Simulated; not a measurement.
System: Sc₂Al (space group P6_3/mmc).

How it was computed, with an electronic-structure code: third-order Birch-Murnaghan fit to density functional energies at scaled volumes of the given relaxed cell, shape and atoms relaxed at each volume (as far as symmetry leaves them free); energies count from the fitted minimum; plane waves with PAW datasets, Γ-centred k mesh. All runs: no spin polarisation.

- k mesh: 12×12×6
- occupations: Gaussian
- smearing width: 0.1 eV

Settings that differ: r2SCAN: wave cutoff 500 eV; PBEsol: wave cutoff 420 eV.

Describe the result: the energy above the minimum against volume, with one curve for each functional. The cases: r2SCAN; PBEsol.

The fitted equilibrium volumes, smallest first, are PBEsol 20.66, r2SCAN 21.25 Å³/atom. The fitted bulk moduli, smallest first, are r2SCAN 73.5, PBEsol 74.1 GPa.

r2SCAN:
```tsv
volume (Å³/atom)	energy above the minimum (meV/atom)
18.704	85.3
19.342	45.5
19.980	19.2
20.617	4.5
21.255	0.0
21.893	4.3
22.530	16.2
23.381	42.2
```

PBEsol:
```tsv
volume (Å³/atom)	energy above the minimum (meV/atom)
19.429	18.8
20.049	4.4
20.669	0.0
21.289	4.2
21.909	15.9
```

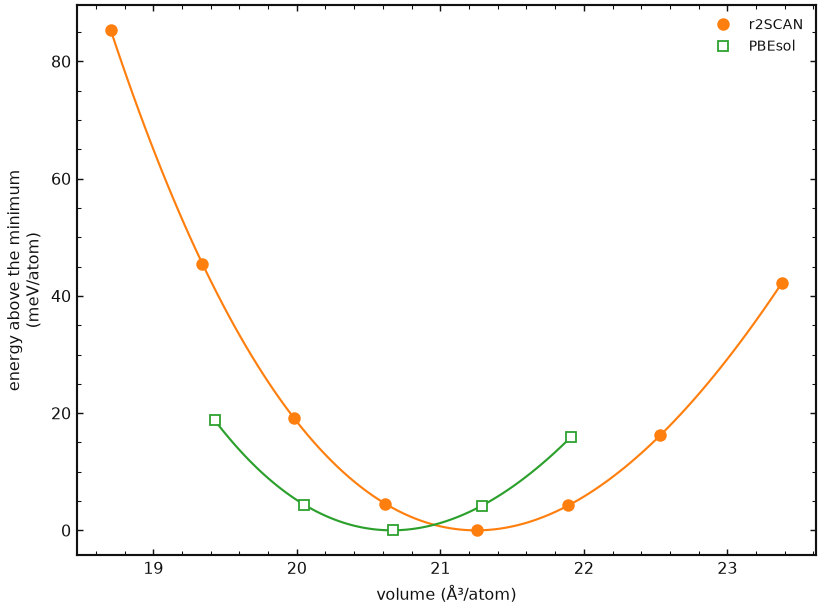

Time and hardware: 13 of the runs behind this (inputs of 6 atoms) took 32 s to 1.9 min of wall time each (median 57 s), on one thread of various Intel Xeon processors. For example: PBEsol fixed-volume relaxation (4 runs), 37 to 61 s each; PBEsol cell relaxation, 85 s. This isn't a like-for-like benchmark. The hosts were shared with other jobs. The program was a development build.
